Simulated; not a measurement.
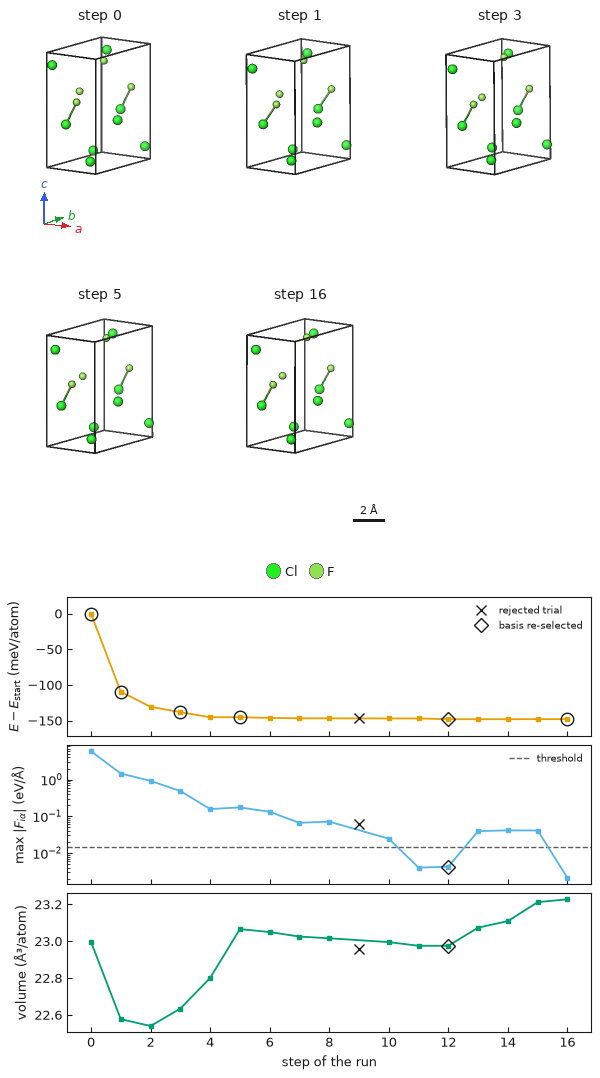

Frames of a relaxation of a crystal of Cl$_{5}$F$_{3}$ (set up in Pm), marked on the history of the run. The picture is a ball-and-stick view of the cell of the calculation, seen from a free direction.

Case: 3 of 8 Cl sites taken by F, cell and atoms relaxed.

Computed with DFT PBE+D3(BJ), scalar-relativistic, plane waves, PAW. Set-up: plane-wave cutoff 420 eV; k-point mesh 8 × 6 × 4; occupations gaussian; smearing width 0.02 eV; no spin polarisation; cell and atoms relaxed; force threshold 0.015 eV/Å; at most 60 steps.

What happens along the run?

Answer. The run was cut off at its time limit before the program reported convergence, but its last step already meets the force threshold: the largest component is 0.0021 eV/Å against 0.015 eV/Å. The pressure is within 0.01 GPa of its target. The atom that moves furthest relative to the cell is an F atom (0.38 Å along [2 0 3]). Largest moves by element: F 0.38 Å, Cl 0.32 Å. The volume changes by +1.0 %, with a 3.869 → 3.815 Å (−1.4 %), b 6.230 → 6.585 Å (+5.7 %), c 7.632 → 7.398 Å (−3.1 %), β 90.0° → 89.9°. Near-neighbour distances that change, for instance: Cl–Cl 2.960 → 2.473 Å, Cl–Cl 1.788 → 2.025 Å, Cl–F 1.788 → 1.684 Å, Cl–F 1.788 → 1.743 Å. The space group stays Pm (No. 6). The energy falls by 148 meV per atom in 14 accepted moves (16 points after the start). Largest force component: 5.9 eV/Å at the start, 0.0021 eV/Å at the end. Pressure: 0.19 GPa at the start and 0.00 GPa at the end. The line search rejected the trial step at point 9 of the run, counted from 0. At 1 point the geometry stayed and the basis and grid were re-selected for the new cell (energy shift of 1.0 meV per atom at most each time). Cost: 7.1 min on 1 thread of Intel(R) Xeon(R) 6975P-C (Granite Rapids), on a shared host, peak memory 0.66 GiB. Energy changes below include the shifts from bases selected anew. From step 0 to 1: a Cl atom moves most (0.19 Å), volume −1.8 %, energy −109 meV per atom. From step 1 to 3: an F atom moves most (0.27 Å), volume +0.3 %, energy −28.7 meV per atom. From step 3 to 5: a Cl atom moves most (0.18 Å), volume +1.9 %, energy −7.1 meV per atom. From step 5 to 16: an F atom moves most (0.08 Å), volume +0.7 %, energy −2.7 meV per atom.

```csv
step,"E − E(0), meV/atom","largest force component, eV/Å","pressure, GPa","volume, Å³/atom",note
0,0.00,5.9393,0.19,22.997,
1,-109.34,1.4655,-1.08,22.577,
2,-130.50,0.9218,-0.92,22.540,
3,-138.00,0.4888,-0.59,22.634,
4,-145.11,0.1577,0.06,22.800,
5,-145.09,0.1745,0.30,23.066,
6,-146.06,0.1326,-0.10,23.050,
7,-146.62,0.0664,-0.06,23.025,
8,-146.68,0.0716,-0.01,23.016,
9,-146.75,0.0617,0.01,22.956,rejected
10,-146.81,0.0246,-0.01,22.995,
11,-146.85,0.0040,0.01,22.976,
12,-147.90,0.0042,0.07,22.976,"same geometry, new basis"
13,-147.90,0.0395,0.03,23.074,
14,-147.89,0.0414,0.05,23.109,
15,-147.82,0.0410,0.00,23.212,
16,-147.81,0.0021,0.00,23.228,
```
